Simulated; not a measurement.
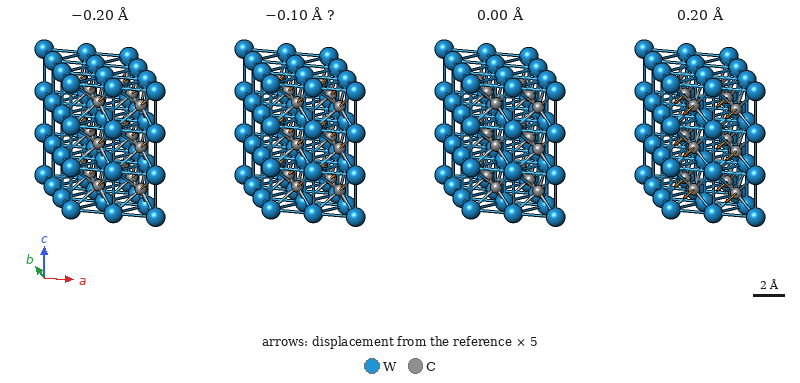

Energy scan for crystalline WC (P-6m2), in which the whole C sublattice is shifted rigidly, towards the nearest copy of atom 1 (W) at 2.192 Å, all else fixed. Style: ball-and-stick. Shown: the cell of the calculation, repeated 2 × 3 × 3 with one cell outlined, slightly off an axis. Orange arrows: displacements from the reference.

Computed with DFT r2SCAN, scalar-relativistic, plane waves, PAW. Settings: plane-wave cutoff 500 eV; k-point mesh 18 × 18 × 16; occupations gaussian; smearing width 0.15 eV; no spin polarisation. Energies (free energies at the smearing named) are counted from the cell as listed in its source, which wasn't relaxed.

| displacement (Å) | E − E(ref) (meV/cell) |
| --- | --- |
| −0.20 | 304 |
| −0.15 | 171 |
| −0.10 | ? |
| 0.00 | 0 |
| 0.05 | 19 |
| 0.15 | 182 |
| 0.20 | 332 |

### Fill in the missing row.

A straight line between the two neighbours gives 114 meV/cell. A cubic through the four nearest rows (−0.20, −0.15, 0.00, 0.05) gives, with Lagrange weights, (−0.3000)(304) + (1.0000)(171) + (0.5000)(0) + (−0.2000)(19) = 76 meV/cell. The calculation gives 76 meV/cell, so the cubic is right to the digits shown and the straight line 38 meV/cell too high, as the curve bends upwards here.

The whole profile:

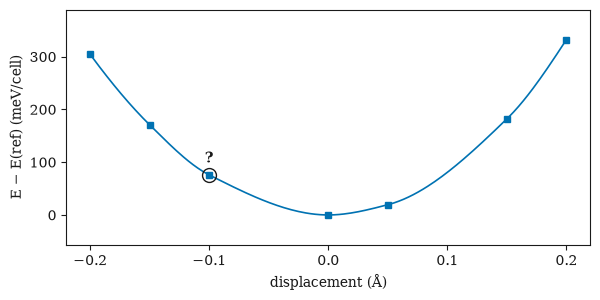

Time and hardware: 7 of the runs behind this (r2SCAN single point; inputs of 2 atoms) took 22 s to 1.9 min of wall time each (median 76 s), on one thread of Intel Xeon Platinum 8259CL (Skylake/Cascade Lake). Launch command: `dft run input.yaml --threads 1 --pin off --max-ram 2560MiB --backend cpu --events-out ev --progress --plain --runs-dir out`. The hosts were shared, and the program was a development build.
